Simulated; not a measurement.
Band-structure calculation, with input and output: InBiO3 (part 2 of 2)

The same run, continued: InBiO3 (Pna2₁, 20 atoms in the cell); DFT, PBE with spin-orbit coupling, plane waves, PAW; cutoff 420 eV, 4×4×4 k-mesh, fixed occupations. The structure derives from a Materials Project entry. The geometry comes from this level: r2SCAN.

Geometry of the input (Å; fractional positions):
```
5.9650  0.0000  0.0000
0.0000  5.6236  0.0000
0.0000  0.0000  8.4374
In 0.5022  0.9976  0.4834
In 0.4978  0.0024  0.9834
In 0.9978  0.4976  0.9834
In 0.0022  0.5024  0.4834
Bi 0.9381  0.9951  0.2042
Bi 0.4381  0.5049  0.2042
Bi 0.5619  0.4951  0.7042
Bi 0.0619  0.0049  0.7042
O  0.7953  0.8030  0.5616
O  0.4543  0.1110  0.7423
O  0.5457  0.8890  0.2423
O  0.1671  0.1631  0.4789
O  0.3329  0.6631  0.9789
O  0.6671  0.3369  0.4789
O  0.8329  0.8369  0.9789
O  0.0457  0.6110  0.2423
O  0.2047  0.1970  0.0616
O  0.2953  0.6970  0.5616
O  0.9543  0.3890  0.7423
O  0.7047  0.3030  0.0616
```

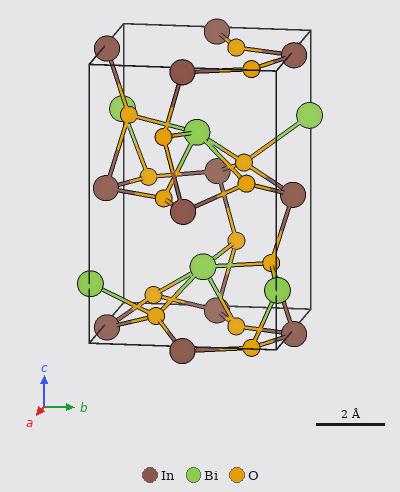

*The structure as given in the input (ball-and-stick view of the cell of the calculation, seen at an oblique angle). An atom can appear more than once, as a periodic image.*

**Output, continued**
```
  k-point 0: bands = ["-13.5285", "-13.5285", "-13.5260", "-13.5260", "-13.5076", "-13.5076", "-13.5050", "-13.5050", "-13.4881", "-13.4881", "-13.4835", "-13.4835", "-13.4762", "-13.4762", "-13.4743", "-13.4743", "-10.6732", "-10.6732", "-10.6678", "-10.6678", "-10.6331", "-10.6331", "-10.6094", "-10.6094", "-10.5960", "-10.5960", "-10.5718", "-10.5718", "-10.5371", "-10.5371", "-10.5358", "-10.5358", "-10.5058", "-10.5058", "-10.4974", "-10.4974", "-10.4890", "-10.4890", "-10.4853", "-10.4853",
      "-8.4356", "-8.4356", "-8.0770", "-8.0770", "-7.3796", "-7.3796", "-7.2728", "-7.2728", "-7.2329", "-7.2329", "-7.1820", "-7.1820", "-7.1003", "-7.1003", "-7.0327", "-7.0327", "-6.7471", "-6.7471", "-6.7288", "-6.7288", "-6.6585", "-6.6585", "-6.5587", "-6.5587", "-3.4586", "-3.4586", "-3.4508", "-3.4508", "-3.4301", "-3.4301", "-3.3705", "-3.3705", "-3.1793", "-3.1793", "-3.1445", "-3.1445", "-3.0954", "-3.0954", "-3.0742", "-3.0742",
      "-2.6726", "-2.6726", "-2.6551", "-2.6551", "-2.6349", "-2.6349", "-2.5874", "-2.5874", "-2.5128", "-2.5128", "-2.4880", "-2.4880", "-2.4623", "-2.4623", "-2.4549", "-2.4549", "-2.2399", "-2.2399", "-1.8948", "-1.8948", "-1.8736", "-1.8736", "-1.8620", "-1.8620", "0.4663", "0.4663", "0.6309", "0.6309", "1.2953", "1.2953", "1.8824", "1.8824", "3.3127", "3.3127", "4.3415", "4.3415", "4.7624", "4.7624", "5.0796", "5.0796",
      "5.3044", "5.3044", "5.3237", "5.3237", "5.6400", "5.6400", "5.7389", "5.7389", "5.8187", "5.8187", "5.9593", "5.9593", "6.1185", "6.1185", "6.7383", "6.7383", "6.8477", "6.8477", "6.9988", "6.9988", "7.1303", "7.1303", "7.2822", "7.2822", "7.5594", "7.5594", "7.7627", "7.7627", "7.8399", "7.8399", "7.9372", "7.9372", "8.0961", "8.0961", "8.2353", "8.2353", "8.2681", "8.2681", "8.3056", "8.3056",
      "8.3821", "8.3821", "8.4001", "8.4001", "8.5921", "8.5921", "8.7273", "8.7273", "8.8256", "8.8256", "8.8544", "8.8544", "9.0056", "9.0056", "9.1273", "9.1273", "9.1473", "9.1473", "9.5470", "9.5470", "9.6039", "9.6039", "9.7336", "9.7336", "12.6726", "12.6726", "12.9283", "12.9283", "13.2323", "13.2323", "13.7087", "13.7087", "14.3625", "14.3625", "14.4811", "14.4811", "14.7563", "14.7563", "15.2103", "15.2103",
      "15.6623", "15.6623"]
  k-point 1: bands = ["-13.5280", "-13.5280", "-13.5263", "-13.5263", "-13.5070", "-13.5070", "-13.5051", "-13.5051", "-13.4873", "-13.4873", "-13.4839", "-13.4839", "-13.4765", "-13.4765", "-13.4750", "-13.4750", "-10.6715", "-10.6715", "-10.6676", "-10.6676", "-10.6291", "-10.6291", "-10.6072", "-10.6072", "-10.5989", "-10.5989", "-10.5767", "-10.5767", "-10.5375", "-10.5375", "-10.5363", "-10.5363", "-10.5046", "-10.5046", "-10.4987", "-10.4987", "-10.4885", "-10.4885", "-10.4858", "-10.4858",
      "-8.3891", "-8.3891", "-8.1368", "-8.1368", "-7.3561", "-7.3561", "-7.2784", "-7.2784", "-7.2302", "-7.2302", "-7.1909", "-7.1909", "-7.0858", "-7.0858", "-7.0331", "-7.0331", "-6.7516", "-6.7516", "-6.7012", "-6.7012", "-6.6936", "-6.6936", "-6.5817", "-6.5817", "-3.4555", "-3.4555", "-3.4508", "-3.4508", "-3.3770", "-3.3770", "-3.3165", "-3.3165", "-3.2010", "-3.2010", "-3.1598", "-3.1598", "-3.0952", "-3.0952", "-3.0817", "-3.0817",
      "-2.6698", "-2.6698", "-2.6573", "-2.6573", "-2.5846", "-2.5846", "-2.5329", "-2.5329", "-2.5089", "-2.5089", "-2.4780", "-2.4780", "-2.4629", "-2.4629", "-2.4495", "-2.4495", "-2.3020", "-2.3020", "-2.0053", "-2.0053", "-1.8768", "-1.8768", "-1.8674", "-1.8674", "0.4925", "0.4925", "0.6089", "0.6089", "1.3668", "1.3668", "1.7751", "1.7751", "3.4024", "3.4024", "4.0789", "4.0789", "4.8474", "4.8474", "5.1161", "5.1161",
      "5.3028", "5.3028", "5.4128", "5.4128", "5.6724", "5.6724", "5.6935", "5.6935", "5.8333", "5.8333", "6.0739", "6.0739", "6.3092", "6.3092", "6.6392", "6.6392", "6.8228", "6.8228", "6.8858", "6.8858", "7.0155", "7.0155", "7.2271", "7.2271", "7.6005", "7.6005", "7.7142", "7.7142", "7.8873", "7.8873", "7.9445", "7.9445", "8.0379", "8.0379", "8.2707", "8.2707", "8.3151", "8.3151", "8.3828", "8.3828",
      "8.4122", "8.4122", "8.4496", "8.4496", "8.5836", "8.5836", "8.6257", "8.6257", "8.7836", "8.7836", "8.8009", "8.8009", "9.0276", "9.0276", "9.1355", "9.1355", "9.1485", "9.1485", "9.6088", "9.6088", "9.6750", "9.6750", "9.6972", "9.6972", "12.7280", "12.7280", "12.9292", "12.9292", "13.2927", "13.2927", "13.6137", "13.6137", "14.3571", "14.3571", "14.5193", "14.5193", "14.7281", "14.7281", "15.1798", "15.1798",
      "15.6588", "15.6588"]
  k-point 2: bands = ["-13.5271", "-13.5271", "-13.5271", "-13.5271", "-13.5059", "-13.5059", "-13.5059", "-13.5059", "-13.4854", "-13.4854", "-13.4854", "-13.4854", "-13.4762", "-13.4762", "-13.4762", "-13.4762", "-10.6686", "-10.6686", "-10.6686", "-10.6686", "-10.6176", "-10.6176", "-10.6176", "-10.6176", "-10.5890", "-10.5890", "-10.5890", "-10.5890", "-10.5373", "-10.5373", "-10.5373", "-10.5373", "-10.5016", "-10.5016", "-10.5016", "-10.5016", "-10.4871", "-10.4871", "-10.4871", "-10.4871",
      "-8.2694", "-8.2694", "-8.2694", "-8.2694", "-7.3092", "-7.3092", "-7.3092", "-7.3092", "-7.2126", "-7.2126", "-7.2126", "-7.2126", "-7.0515", "-7.0515", "-7.0515", "-7.0515", "-6.7434", "-6.7434", "-6.7434", "-6.7434", "-6.6392", "-6.6392", "-6.6392", "-6.6392", "-3.4525", "-3.4525", "-3.4525", "-3.4525", "-3.2747", "-3.2747", "-3.2747", "-3.2747", "-3.2169", "-3.2169", "-3.2169", "-3.2169", "-3.0920", "-3.0920", "-3.0920", "-3.0920",
      "-2.6632", "-2.6632", "-2.6632", "-2.6632", "-2.5048", "-2.5048", "-2.5048", "-2.5048", "-2.4706", "-2.4706", "-2.4706", "-2.4706", "-2.4493", "-2.4493", "-2.4493", "-2.4493", "-2.2650", "-2.2650", "-2.2650", "-2.2650", "-1.8731", "-1.8731", "-1.8731", "-1.8731", "0.5528", "0.5528", "0.5528", "0.5528", "1.5545", "1.5545", "1.5545", "1.5545", "3.6728", "3.6728", "3.6728", "3.6728", "5.0293", "5.0293", "5.0293", "5.0293",
      "5.4041", "5.4041", "5.4041", "5.4041", "5.6528", "5.6528", "5.6528", "5.6528", "6.0238", "6.0238", "6.0238", "6.0238", "6.5398", "6.5398", "6.5398", "6.5398", "6.6982", "6.6982", "6.6982", "6.6982", "7.3156", "7.3156", "7.3156", "7.3156", "7.5068", "7.5068", "7.5068", "7.5068", "7.7866", "7.7866", "7.7866", "7.7866", "8.2987", "8.2987", "8.2987", "8.2987", "8.3360", "8.3360", "8.3360", "8.3360",
      "8.4590", "8.4590", "8.4590", "8.4590", "8.5401", "8.5401", "8.5401", "8.5401", "8.7068", "8.7068", "8.7068", "8.7068", "9.1373", "9.1373", "9.1373", "9.1373", "9.5086", "9.5086", "9.5086", "9.5086", "9.6442", "9.6442", "9.6442", "9.6442", "12.8574", "12.8574", "12.8574", "12.8574", "13.4401", "13.4401", "13.4401", "13.4401", "14.3983", "14.3983", "14.3983", "14.3983", "14.9672", "14.9672", "14.9672", "14.9672",
      "15.7591", "15.7591"]
  k-point 26: bands = ["-13.5184", "-13.5184", "-13.5184", "-13.5184", "-13.5146", "-13.5146", "-13.5146", "-13.5146", "-13.4828", "-13.4828", "-13.4828", "-13.4828", "-13.4773", "-13.4773", "-13.4773", "-13.4773", "-10.6377", "-10.6377", "-10.6377", "-10.6377", "-10.6341", "-10.6341", "-10.6341", "-10.6341", "-10.5782", "-10.5782", "-10.5782", "-10.5782", "-10.5672", "-10.5672", "-10.5672", "-10.5672", "-10.5008", "-10.5008", "-10.5008", "-10.5008", "-10.4879", "-10.4879", "-10.4879", "-10.4879",
      "-7.6208", "-7.6208", "-7.6208", "-7.6208", "-7.5952", "-7.5952", "-7.5952", "-7.5952", "-7.2899", "-7.2899", "-7.2899", "-7.2899", "-7.2081", "-7.2081", "-7.2081", "-7.2081", "-6.8649", "-6.8649", "-6.8649", "-6.8649", "-6.7991", "-6.7991", "-6.7991", "-6.7991", "-3.3604", "-3.3604", "-3.3604", "-3.3604", "-3.3389", "-3.3389", "-3.3389", "-3.3389", "-3.1631", "-3.1631", "-3.1631", "-3.1631", "-3.1495", "-3.1495", "-3.1495", "-3.1495",
      "-2.5708", "-2.5708", "-2.5708", "-2.5708", "-2.5429", "-2.5429", "-2.5429", "-2.5429", "-2.4797", "-2.4797", "-2.4797", "-2.4797", "-2.4720", "-2.4720", "-2.4720", "-2.4720", "-2.1105", "-2.1105", "-2.1105", "-2.1105", "-2.0863", "-2.0863", "-2.0863", "-2.0863", "0.8398", "0.8398", "0.8398", "0.8398", "0.9790", "0.9790", "0.9790", "0.9790", "4.6645", "4.6645", "4.6645", "4.6645", "4.7351", "4.7351", "4.7351", "4.7351",
      "5.7516", "5.7516", "5.7516", "5.7516", "6.0376", "6.0376", "6.0376", "6.0376", "6.1841", "6.1841", "6.1841", "6.1841", "6.4737", "6.4737", "6.4737", "6.4737", "6.9008", "6.9008", "6.9008", "6.9008", "7.1701", "7.1701", "7.1701", "7.1701", "7.4102", "7.4102", "7.4102", "7.4102", "7.7518", "7.7518", "7.7518", "7.7518", "8.1005", "8.1005", "8.1005", "8.1005", "8.2258", "8.2258", "8.2258", "8.2258",
      "8.2704", "8.2704", "8.2704", "8.2704", "8.4192", "8.4192", "8.4192", "8.4192", "8.7973", "8.7973", "8.7973", "8.7973", "8.9172", "8.9172", "8.9172", "8.9172", "9.5743", "9.5743", "9.5743", "9.5743", "9.6002", "9.6002", "9.6002", "9.6002", "12.6051", "12.6051", "12.6051", "12.6051", "13.2597", "13.2597", "13.2597", "13.2597", "14.4295", "14.4295", "14.4295", "14.4295", "14.7727", "14.7727", "14.7727", "14.7727",
      "15.2679", "15.2679"]
```

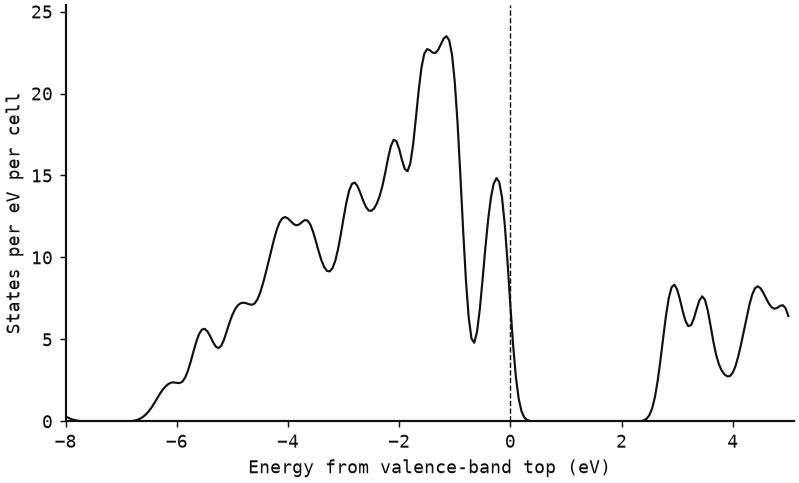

*Density of states (the curve is built from the levels of the k mesh with Gaussians 0.3 eV wide, which also blur the band edges), with energies from the valence-band top.*

There is a gap of 2.68 eV on the k-point mesh. Small ripples come from the finite k-point mesh.

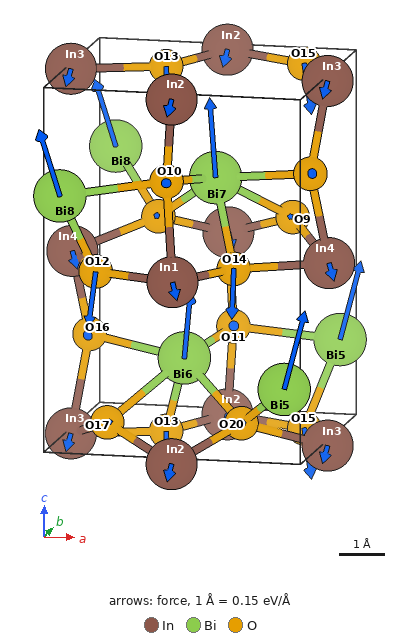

*Forces on the atoms as blue arrows (ball-and-stick view of the cell of the calculation, seen slightly off an axis; atoms are numbered from 1 in the order of the input).*

The largest act on all 4 Bi atoms (0.28 eV/Å); O12, O13, O14, O15 (0.19 eV/Å). The geometry is not a stationary point of this energy.

**Key numbers**

| quantity | value |
| --- | --- |
| outcome | converged |
| space group (tolerance 0.01 Å) | Pna2₁ (33) |
| electrons treated | 184 |
| free energy | −78957.2898 eV |
| Fermi energy | 9.873 eV |
| gap on the k-point mesh | 2.68 eV |
| net moment of the cell | 0.00 μB |
| integrated absolute moment | 0.00 μB |
| pressure | 5.40 GPa |
| largest force (length of the vector) | 0.283 eV/Å |
| wall time | 15 s (CPU time 20 s) |
| peak memory | 1.6 GiB |

**Notes**

The cell is under a pressure of 5.4 GPa at this level, so it is not at its volume of zero pressure.

Hardware: one NVIDIA H100 GPU, with 2 threads of AMD EPYC 7R13 (Zen 3). The host was shared, and the program was a development build.
